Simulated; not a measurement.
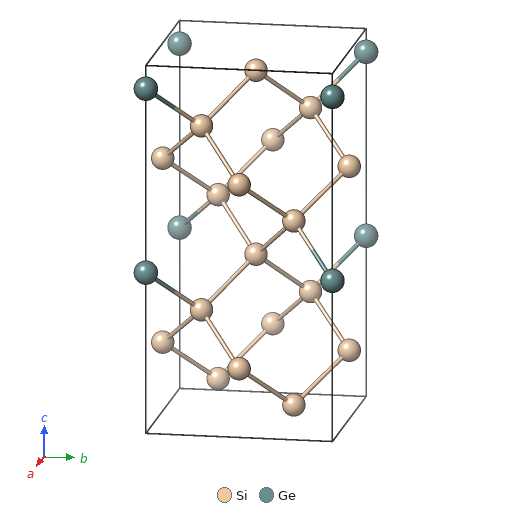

System: Si₇Ge, space group P-43m (No. 215). The picture shows the cell.

Structure:
```
CELL_PARAMETERS angstrom
0.00000 -5.46797 0.00000
0.00000 0.00000 -5.46797
10.93594 0.00000 0.00000
ATOMIC_POSITIONS crystal
Si 0.74757 0.74757 0.06312
Si 0.74757 0.74757 0.56312
Si 0.50000 0.50000 0.93690
Si 0.50000 0.50000 0.43690
Si 0.50000 0.00000 0.18690
Si 0.50000 0.00000 0.68690
Si 0.00000 0.50000 0.18690
Si 0.00000 0.50000 0.68690
Si 0.74757 0.25243 0.31068
Si 0.74757 0.25243 0.81068
Si 0.25243 0.74757 0.31068
Si 0.25243 0.74757 0.81068
Si 0.25243 0.25243 0.06312
Si 0.25243 0.25243 0.56312
Ge 0.00000 0.00000 0.93690
Ge 0.00000 0.00000 0.43690
```

Calculation: rigid slide of a crystal across a plane by tilting cell vector c, one fault a cell, unrelaxed, by plane-wave density functional theory with PAW datasets, free energies less that of the undisturbed cell; scalar-relativistic. Level: r2SCAN, no spin polarisation.

- wave cutoff: 500 eV
- k mesh: 6×6×3
- occupations: Gaussian
- smearing width: 0.05 eV
- k shift: (0, 0, 0) (mesh steps)
- start: relaxed
- height of the cut: 0 (fraction of cell vector c)
- slip vector: (1, 0) (multiples of cell vectors a and b)

The points at slip 0.6, 0.7, 0.8 and 0.9 follow from computed ones by symmetry.

What does the calculation give for the fault energy, shear traction and gap on the k mesh against slip? The slip takes the values 0.0, 0.1, 0.2, 0.3, 0.4, 0.5, 0.6, 0.7, 0.8, 0.9.

The highest fault energy among the points, a lower bound to the barrier to rigid slip along this vector, is 3970 mJ/m² at slip 0.5; no local minimum, hence no metastable fault, shows among the points. The shear traction goes from 0.00 GPa at slip 0.0 to −31.52 GPa at 0.9, not monotonically, with a high of 31.52 GPa at 0.1. The gap on the k mesh is closed at 7 of the 10 points and is largest, 0.589 eV, at 0.0. The spacing at cut is 1.38 Å.

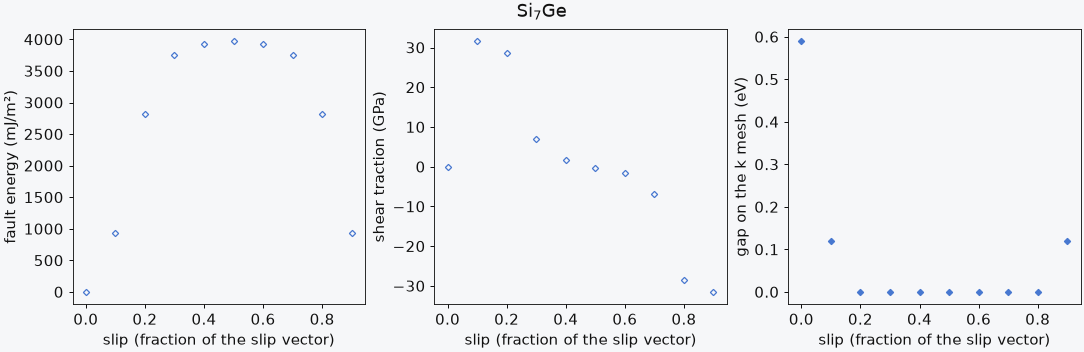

Limits of the calculation: gap closes along the scan on a mesh chosen for the insulator; odd k mesh can miss points on the zone edge.

Timing: 6 of the runs behind this (r2SCAN single point; inputs of 16 atoms) took 19 to 63 s of wall time each (median 58 s), on 2 threads of Intel Xeon 6975P-C (Granite Rapids). Launch command: `dft run input.yaml --threads 2 --pin off --max-ram 5120MiB --backend cpu --events-out ev --progress --plain --runs-dir out`. The hosts were shared, and the program was a development build.
